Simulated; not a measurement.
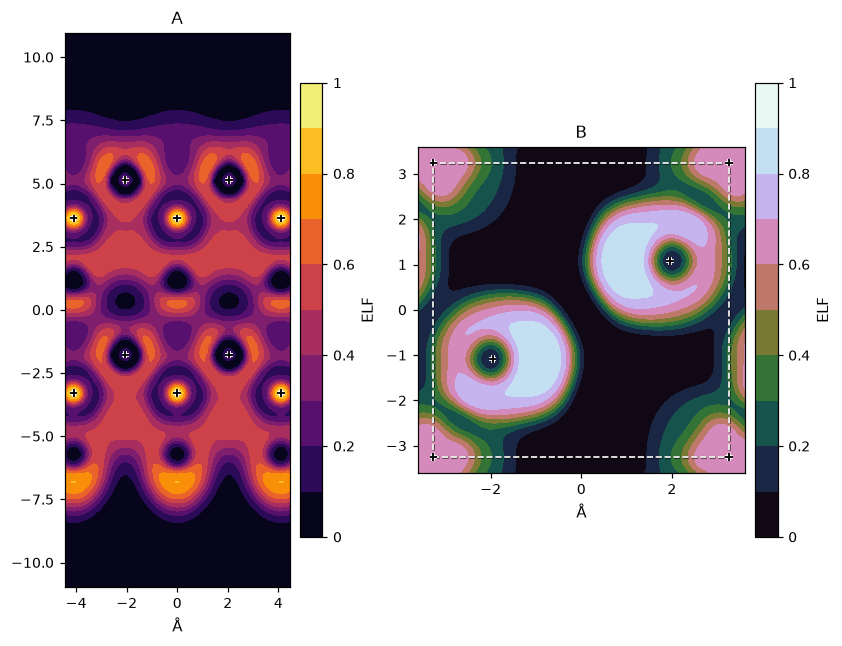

The ELF of 2 systems, each on a plane through atoms (crosses mark nuclei in the plane).

Method: DFT PBE, scalar-relativistic, plane waves, PAW.

System 1: AlCu (slab), the (010) plane of the calculation cell, a cut from vacuum to vacuum. Not relaxed (largest force component 0.9 eV/Å); computed without spin polarisation.

```xyz
40
Lattice="4.1033 0.0000 0.0000 0.0000 9.9348 0.0000 0.0000 0.0000 28.5171" Properties=species:S:1:pos:R:3 pbc="T T T"
Cu    2.0516    6.0483    7.5000
Al    2.0516    3.4186    7.7213
Al    0.0000    1.5424    8.4835
Cu    0.0000    8.8473    8.7051
Al    0.0000    6.1725    9.0259
Cu    2.0516    7.5258    9.7124
Al    2.0516    9.9283    9.8321
Cu    2.0516    4.9609    9.8321
Cu    2.0516    2.3960    9.9522
Al    0.0000    3.7493   10.6386
Cu    0.0000    1.0744   10.9594
Al    0.0000    8.3794   11.1810
Al    2.0516    6.5032   11.9432
Cu    2.0516    3.8735   12.1645
Al    2.0516    1.1986   12.4854
Cu    0.0000    2.5518   13.1718
Al    0.0000    4.9544   13.2918
Cu    0.0000    9.9218   13.2918
Cu    0.0000    7.3569   13.4116
Al    2.0516    8.7102   14.0980
Cu    2.0516    6.0353   14.4191
Al    2.0516    3.4055   14.6404
Al    0.0000    1.5294   15.4026
Cu    0.0000    8.8343   15.6239
Al    0.0000    6.1595   15.9448
Cu    2.0516    7.5128   16.6315
Al    2.0516    9.9153   16.7512
Cu    2.0516    4.9479   16.7512
Cu    2.0516    2.3830   16.8710
Al    0.0000    3.7363   17.5577
Cu    0.0000    1.0614   17.8785
Al    0.0000    8.3664   18.0998
Al    2.0516    6.4902   18.8621
Cu    2.0516    3.8605   19.0834
Al    2.0516    1.1856   19.4042
Cu    0.0000    2.5388   20.0909
Al    0.0000    4.9414   20.2106
Cu    0.0000    9.9088   20.2106
Cu    0.0000    7.3439   20.3304
Al    2.0516    8.6972   21.0171
```

System 2: PtSe₂, the (110) plane of the conventional cell. Space group P-3m1.

```
Pt Se
1.0
     3.75166    0.00000    0.00000
    -1.87583    3.24903    0.00000
     0.00000    0.00000    6.52688
Pt Se
1 2
Cartesian
  0.0000 0.0000 0.0000
  0.0000 2.1660 1.3066
  1.8758 1.0830 5.2203
```

### Match each panel to its system.

Panel A is system 1, AlCu: the plane holds Cu and Al. Panel B is system 2, PtSe₂: the plane holds Pt and Se. Pt–Se (2.53 Å): the ELF is about 0.50 at the midpoint.

Wall times: PBE cell relaxation (3 atoms), 37 s on one thread of Arm Neoverse N1; PBE single point (40 atoms), 5.9 min on 4 threads of Arm Neoverse V2. Launch command of the longer: `dft run input.yaml --threads 4 --pin off --max-ram 10240MiB --backend cpu --events-out ev --progress --plain --runs-dir out`. This isn't a like-for-like benchmark. The hosts were shared, so the times are rough. The program was a development build.
